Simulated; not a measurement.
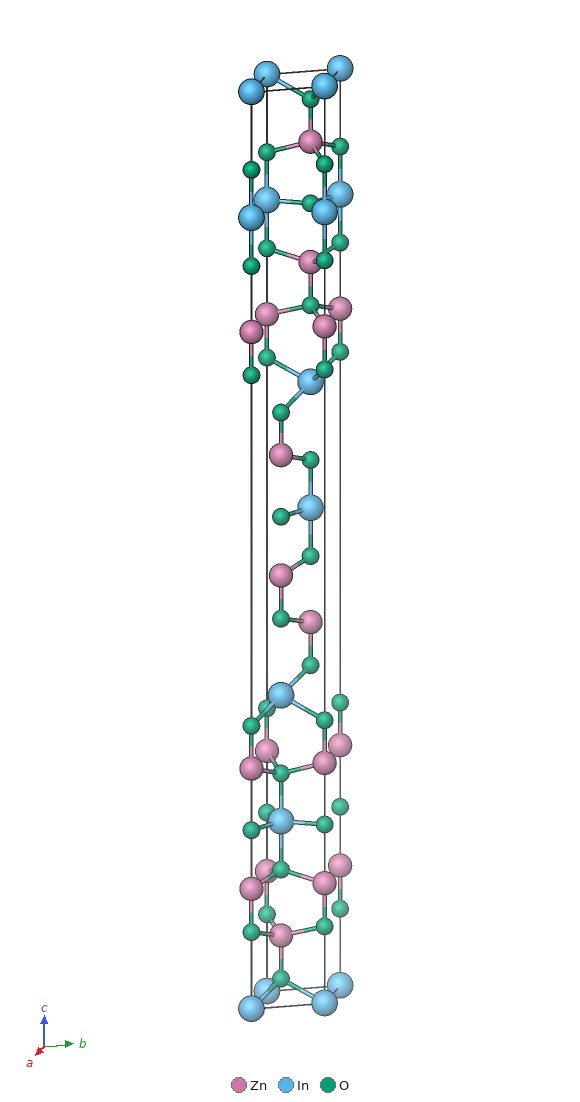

This ball-and-stick model is shown slightly off an axis. The frame is the conventional unit cell; atoms at its boundary are shown with their periodic copies.

Zn3In2O6, space group R3m (No. 160), a = 3.409 Å, b = 3.409 Å, c = 41.713 Å, α = 90.00°, β = 90.00°, γ = 120.00°. It goes back to a structure listed in the Materials Project. Earlier steps of the study, as a rule a relaxation of our own, may have changed the cell and positions, so they can lie some per cent off the listed ones. An electronic-structure calculation with the program was run on it.

This one geometry was computed with an electronic-structure code (DFT, plane waves, PAW) at five levels of theory: HSE06, PBE, PBE0, r2SCAN and PBE with spin-orbit coupling. It was relaxed beforehand with r2SCAN.

Question: Which level gives the highest pressure at this volume, and what does that say about its equilibrium volume?

Answer: Highest: PBE (5.8 GPa) and PBE with spin-orbit coupling (5.8 GPa), which points to the largest equilibrium volume. Lowest, with the smallest volume: HSE06 (0.3 GPa), PBE0 (0.1 GPa) and r2SCAN (0.0 GPa). Levels within 0.5 GPa of each other can't be told apart.

Question: How does the band gap change with the level of theory?

Answer: PBE with spin-orbit coupling: a gap of 0.68 eV, direct; PBE: a gap of 0.70 eV, direct; r2SCAN: a gap of 1.08 eV, direct; HSE06: a gap of 2.23 eV, direct; PBE0: a gap of 2.91 eV, direct.

Question: Collect the results in a table.

Answer:
| level | cutoff (eV) | k-mesh of the run's cell | gap (eV) | pressure (GPa) |
| --- | --- | --- | --- | --- |
| HSE06 | 420 | 6×6×6 | 2.23 | 0.3 |
| PBE | 420 | 8×8×8 | 0.70 | 5.8 |
| PBE0 | 420 | 6×6×6 | 2.91 | 0.1 |
| r2SCAN | 500 | 8×8×8 | 1.08 | 0.0 |
| PBE with spin-orbit coupling | 420 | 8×8×8 | 0.68 | 5.8 |

Gaps are taken on the k-mesh or band path of each run.

Time and hardware: 5 timed runs behind this (inputs of 11 atoms) needed 14 s to 5 min of wall time each (median 30 s), on one NVIDIA H100 GPU, with 2 threads of AMD EPYC 7R13 (Zen 3). For example: PBE band structure, 15 s; r2SCAN single point, 30 s; PBE0 single point, 4.3 min; HSE06 single point, 5 min. This isn't a like-for-like benchmark. The hosts were shared with other jobs. The program was a development build.
